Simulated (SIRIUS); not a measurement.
# A series of single points on TaC

System: TaC (2 atoms in the cell).
Method: Kohn-Sham DFT of a periodic cell, PBEsol, dojo-sr-pbesol-0.4.1-standard, no spin polarisation (SIRIUS 7.10.0).

The 7 runs differ only in the geometry, by an even scaling of the cell at fixed fractional positions. The structure derives from an entry of the Crystallography Open Database.

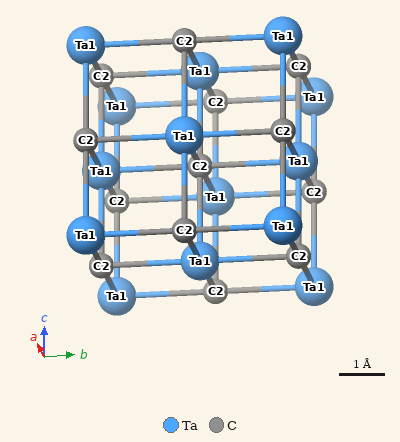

Figure 1. The structure of run 4 (ball-and-stick view of the cell 4 times as large as that of the calculation, set on its symmetry axes, seen at an oblique angle; atoms are numbered from 1 in the order of the input). An atom can appear more than once, as a periodic image.

## Input of run 4
```
{
  "control": {
    "processing_unit": "cpu",
    "verbosity": 2,
    "num_bands_to_print": 16,
    "print_forces": true,
    "print_stress": true
  },
  "parameters": {
    "electronic_structure_method": "pseudopotential",
    "xc_functionals": ["XC_GGA_X_PBE_SOL", "XC_GGA_C_PBE_SOL"],
    "gk_cutoff": 9.1,
    "pw_cutoff": 18.2,
    "ngridk": [10, 10, 10],
    "shiftk": [0, 0, 0],
    "smearing": "fermi_dirac",
    "smearing_width": 0.0018374661,
    "num_bands": 16,
    "num_mag_dims": 0,
    "num_dft_iter": 100,
    "energy_tol": 1e-08,
    "density_tol": 1e-06
  },
  "iterative_solver": {
    "type": "davidson",
    "min_tolerance": 1e-09,
    "tolerance_scale": [0.1, 0.25]
  },
  "mixer": {
    "type": "anderson",
    "beta": 0.7,
    "max_history": 8
  },
  "settings": {
    "tol_ne": 1e-10,
    "pseudo_grid_cutoff": 6.5
  },
  "unit_cell": {
    "lattice_vectors": [
      [0.0, 0.707106781187, 0.707106781187],
      [0.707106781187, 0.0, 0.707106781187],
      [0.707106781187, 0.707106781187, 0.0]
    ],
    "lattice_vectors_scale": 5.9409148474,
    "atom_coordinate_units": "lattice",
    "atom_types": ["Ta", "C"],
    "atom_files": {
      "C": "C.json",
      "Ta": "Ta.json"
    },
    "atoms": {
      "Ta": [
        [0.0, 0.0, 0.0]
      ],
      "C": [
        [0.5, 0.5, 0.5]
      ]
    }
  }
}
```

Command:
```bash
upf_to_json C.upf
upf_to_json Ta.upf
OMP_NUM_THREADS=1 sirius.scf --input=sirius.json --output=out.json --task=0
```

Lattice vectors (Å) and fractional positions of run 4:
```
   0.000000    2.223000    2.223000
   2.223000    0.000000    2.223000
   2.223000    2.223000    0.000000
Ta  0.000000  0.000000  0.000000
C   0.500000  0.500000  0.500000
```

Run 3 has the same physical settings and fractional positions; its lattice vectors (Å) are:
```
   0.000000    2.208080    2.208080
   2.208080    0.000000    2.208080
   2.208080    2.208080    0.000000
```

## Results, with one run withheld

```tsv
run	volume per atom (Å³)	free energy per atom, from the lowest run given (meV)	pressure (GPa)
1	10.326	39.69	22.05
2	10.546	15.45	13.31
3	10.766	?	?
4	10.985	0.00	−1.64
5	11.205	6.63	−8.03
6	11.425	21.60	−13.79
7	11.645	44.06	−18.98
```

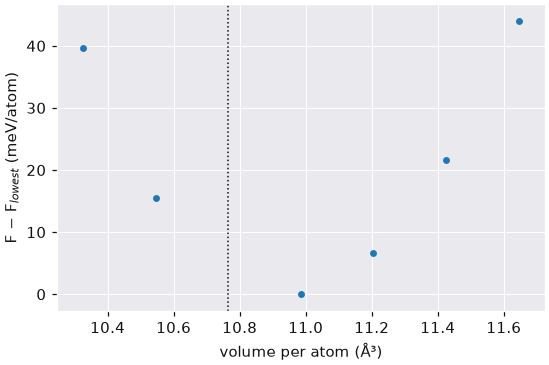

Figure 2. Free energy per atom of the runs given; the dotted line marks run 3.

Fit the runs given and predict run 3.

A cubic polynomial in V^(−2/3) (the Birch–Murnaghan form), fitted to the 6 runs given, misses them by at most 0.01 meV per atom. With x = V^(−2/3) − 0.20211 Å⁻², it reads F = 0.25107 − 1123.6 x + 6.3768e+05 x² + 2.9898e+05 x³ (meV per atom). At run 3 it gives 2.60 meV per atom, and the run itself gives 2.60. The slope of the fit gives a pressure −dF/dV of 5.49 GPa there, and the run prints 5.44 GPa. The fit has its minimum at 10.934 Å³ per atom, where V d²F/dV² gives 343 GPa: the bulk modulus at this level, since symmetry fixes the shape and the positions.

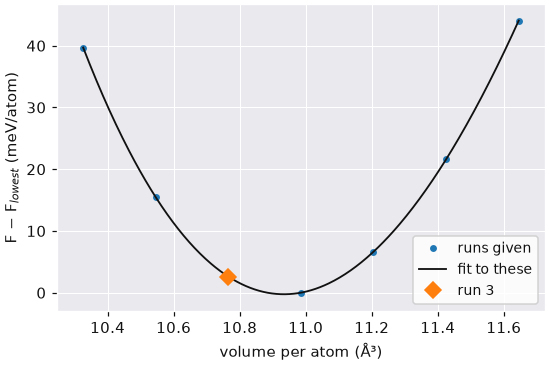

Figure 3. The fit and the withheld run.

## Some lines of the output (run 3)
```
[...]
[find] Efermi                         :       0.74346715
[find] Total energy                   :     -71.13726960 (Ha),    -142.27453920 (Ry)
[find] Free energy (E-TS)             :     -71.13735340 (Ha),    -142.27470680 (Ry)
[find] Efermi                         :       0.74357742
[find] Total energy                   :     -71.13726961 (Ha),    -142.27453921 (Ry)
[find] Free energy (E-TS)             :     -71.13735335 (Ha),    -142.27470669 (Ry)
[find] Efermi                         :       0.74361023
[find] Total energy                   :     -71.13726962 (Ha),    -142.27453924 (Ry)
[find] Free energy (E-TS)             :     -71.13735340 (Ha),    -142.27470679 (Ry)
[find] Efermi                         :       0.74365901
[find] Total energy                   :     -71.13726962 (Ha),    -142.27453925 (Ry)
[find] Efermi                         :       0.74365669
[find] Efermi                         :       0.74365656
[find] Efermi                         :       0.74365352
```

Notes: Spin–orbit coupling is left out, which matters for Ta.

Timing: 7 timed runs behind this (PBEsol single point; inputs of 2 atoms) took 27 to 38 s of wall time each (median 35 s), on one thread of Arm Neoverse V2. The hosts were shared with other jobs, which can slow a run.
